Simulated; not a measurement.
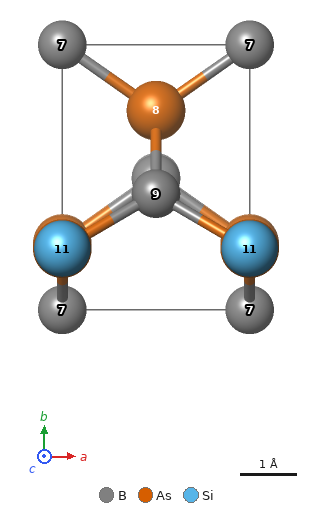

A slab of composition SiB$_{5}$As$_{5}$ (cut from the F-43m phase), before the constrained relaxation. Style: ball-and-stick. Shown: the cell of the calculation, outlined in the plane, without the vacuum, along the c axis.

Case: Si put at a top As site. The slab is the (1 1 0) face of BAs with Si on it. 4 atoms are held fixed.

Level of theory: DFT r2SCAN, scalar-relativistic, plane waves, PAW.

Input
```yaml
crystal:
  lattice:
    - [3.3826817416, 0.0, 0.0]
    - [0.0, 4.7838343962, 0.0]
    - [0.0, 0.0, 25.7653634832]
  atoms:
    - { symbol: B, position: [0.5, 0.5, 0.3299002556] }
    - { symbol: As, position: [0.0, 0.25, 0.3299002556] }
    - { symbol: B, position: [0.0, 0.0, 0.3955442305] }
    - { symbol: As, position: [0.5, 0.75, 0.3955442305] }
    - { symbol: B, position: [0.5, 0.4934532856, 0.461054807] }
    - { symbol: As, position: [0.0, 0.2460315951, 0.4616252428] }
    - { symbol: B, position: [0.0, -0.0003564295, 0.5282244796] }
    - { symbol: As, position: [0.5, 0.7532313039, 0.5268935077] }
    - { symbol: B, position: [0.5, 0.4381531598, 0.5783102238] }
    - { symbol: As, position: [0.0, 0.2308913894, 0.5997350335] }
    - { symbol: Si, position: [0.0, 0.2308913894, 0.6890021615], spin: 2.0 }
basis:
  ecutwfc: 500
kpoints:
  mp_grid: { grid: [8, 6, 1] }
hamiltonian:
  xc: r2scan
scf:
  occupations: { method: gaussian, width: 0.05 }
output:
  forces: true
  eigenvalues: true
  populations: true
magnetization:
  spin_polarized: true
relax:
  adjacent_minimum: "off"
  f_tol: 0.03
  max_steps: 70
  constraints: [{ sites: [0, 1, 2, 3] }]
efield:
  axis: 3
  dipole_correction: true
  ramp_width: 0.04
```

Launched with:
```bash
dft run input.yaml --threads 4 --pin off --max-ram 10240MiB --backend cpu --events-out ev --progress --plain --runs-dir out
```

What does the optimiser find from here?

Answer. The energy falls by 1.579 eV per cell of the calculation in 16 accepted moves (17 points after the start). The largest force component left free by the constraints goes from 1.8 to 0.0056 eV/Å. The line search rejected the trial step at point 16 of the run, counted from 0. The atom that moves furthest is Si11 (2.75 Å at 66° to the normal (−c side)). Largest moves by element: Si 2.75 Å, B 0.61 Å, As 0.08 Å. The cell doesn't change. Among the contacts that change: B9–Si11 5.037 → 2.295 Å, As10–Si11 5.308 → 2.630 Å, As10–Si11 (another image) 2.300 → 2.788 Å, B9–As10 2.037 → 2.206 Å. New near contacts form, among them: As10–Si11 (5.31 → 2.63 Å). Bond angles that change, for instance: B7–As10–Si11 149.0° → 86.9°, B9–As10–Si11 105.7° → 124.9°, B5–As8–B9 95.1° → 113.4°. The program noted that the starting moments weren't kept. The run may lie on a higher electronic state than the lowest, so the end point isn't shown to be the ground-state structure. The run took 57 min on 4 threads of Intel(R) Xeon(R) Processor @ 2.50GHz (Skylake/Cascade Lake) (shared host), peak memory 3.3 GiB.

After the run, drawn alike:

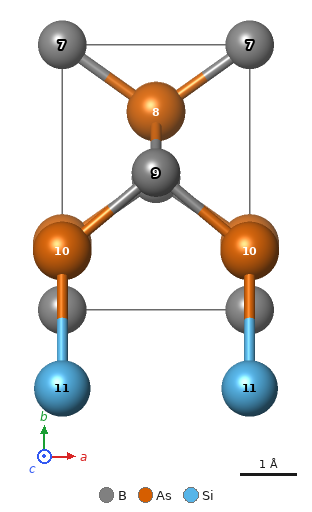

Limits of the set-up: the periodic images lie only 3.4 Å apart, so the values are limited by the cell's size.
